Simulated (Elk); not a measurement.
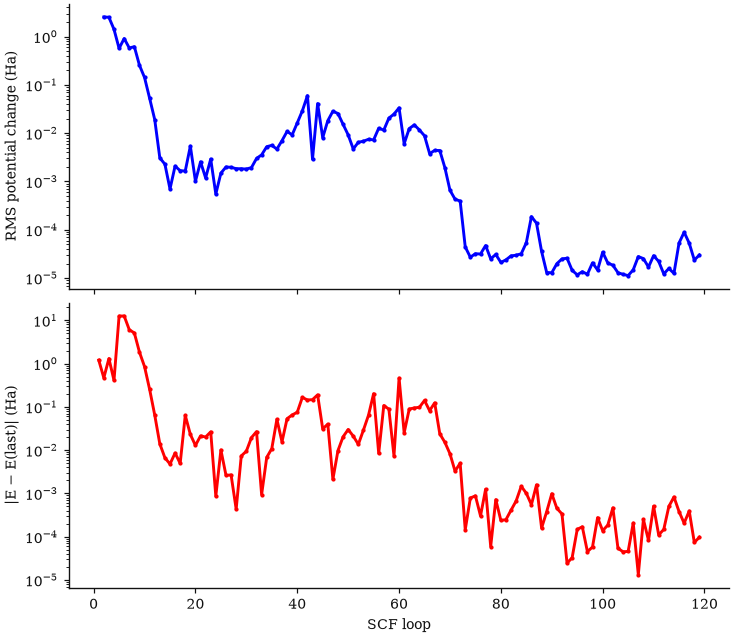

Plot: SCF loops of a calculation: RMS potential change, distance of the total energy from its last value. TbHg (Pm-3m, 2 atoms in the cell); DFT, PBE, all-electron APW+lo, Dirac cores, scalar-relativistic bands with second-variational spin-orbit coupling (Elk 11.2.3, patched build); R·Gmax 8, smearing of 0.082 eV, 9×9×9 k-mesh. Setting under test: spin-orbit coupling on. The target for the potential change is 10⁻⁶ Ha, and the program also tests an averaged energy change.

It did not converge: it stopped after 120 loops. The potential change wanders between about 1.1 × 10⁻⁵ and 9 × 10⁻⁵ over the last 15 steps, with no lasting fall. The potential change starts near 3 and ends near 3 × 10⁻⁵ Ha.

Run time: the Elk run behind this (2 atoms in its input) lasted 28 min of wall time on one thread of Arm Neoverse V2. Launch command: `OMP_NUM_THREADS=1 elk`. The host was shared, so the time is rough.
